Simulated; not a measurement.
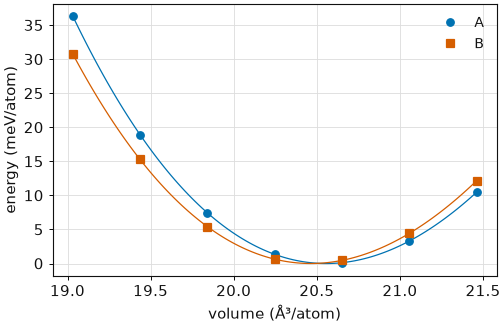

The figure compares two calculations of the energy against volume, each curve from its own zero. The first is for AlP, space group F-43m (No. 216).

The cell holds 2 atoms.

Calculation: plane-wave DFT, no spin polarisation; energies at scaled volumes of the given cell, shape and fractions fixed, counted from the fit's minimum, third-order Birch-Murnaghan fit. Level: r2SCAN.

k mesh 8×8×8; occupations Fermi–Dirac; smearing width 0.05 eV; potentials built-in PAW; wave cutoff 500 eV; density cutoff 2000 eV.

In the second, the level changes from r2SCAN to PBEsol. The second calculation uses wave cutoff 420.0 eV.

Which of A and B is the second calculation, and what did the change do?

Answer. B. The equilibrium volume falls from 20.56 to 20.46 Å³/atom (−0.5 %) and the bulk modulus falls from 90.5 to 86.9 GPa (−4.0 %).

V0 and the bulk modulus come from third-order Birch–Murnaghan fits.

Time and hardware: 16 timed runs behind this (inputs of 2 atoms) needed 1 to 16 s of wall time each (median 2.1 s), on 2 threads of AMD EPYC 7R43 (Zen 3). The hosts were shared, and the program was a development build.
